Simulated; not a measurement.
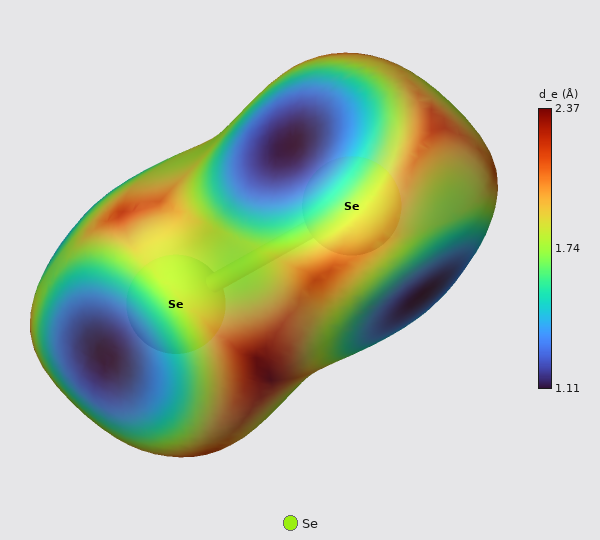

Hirshfeld surface computed for one Se2 unit (covalently bonded non-metal atoms) in FeSe2 in space group Pnnm, coloured by d_e.

The surface is where the fragment's share of the procrystal density (the sum of the densities of spherically averaged neutral Hartree-Fock atoms) equals one half. d_i and d_e are the distances from the surface to the nearest nucleus inside and outside.

The cell is taken from the input geometry of an electronic-structure calculation (not necessarily at equilibrium).

```xyz
6
Lattice="4.7893 0.0000 0.0000 0.0000 5.7775 0.0000 0.0000 0.0000 3.5795" Properties=species:S:1:pos:R:3 pbc="T T T"
Fe    0.0000    0.0000    0.0000
Fe    2.3946    2.8887    1.7897
Se    1.0225    2.1325    0.0000
Se    3.7668    3.6450    0.0000
Se    3.4172    0.7563    1.7897
Se    1.3721    5.0212    1.7897
```

What is the shortest distance from the fragment to an atom outside it?

Answer. Se–Fe, 2.36 Å.

How is the surface shared among contacts (nearest atom inside ··· nearest atom outside)?

Answer. Se···Fe 69 %, Se···Se 31 %. The surface faces 14 neighbours with more than 2 % of its area each: 8 Se + 6 Fe.

Give the size and shape of the surface.

Answer. It encloses about 31.4 Å³, has an area of about 53 Å² and a globularity of 0.91 (1 for a sphere).

Cost: a run of the calculation behind this (6 atoms in its input) took 56 s of wall time on 2 threads of Intel Xeon Platinum 8375C (Ice Lake), with a peak memory of 0.97 GiB. The command was `dft run input.yaml --threads 2 --pin off --max-ram 5120MiB --backend cpu --events-out ev --progress --plain --runs-dir out`. The host was shared, so the time is rough. The program was a development build.
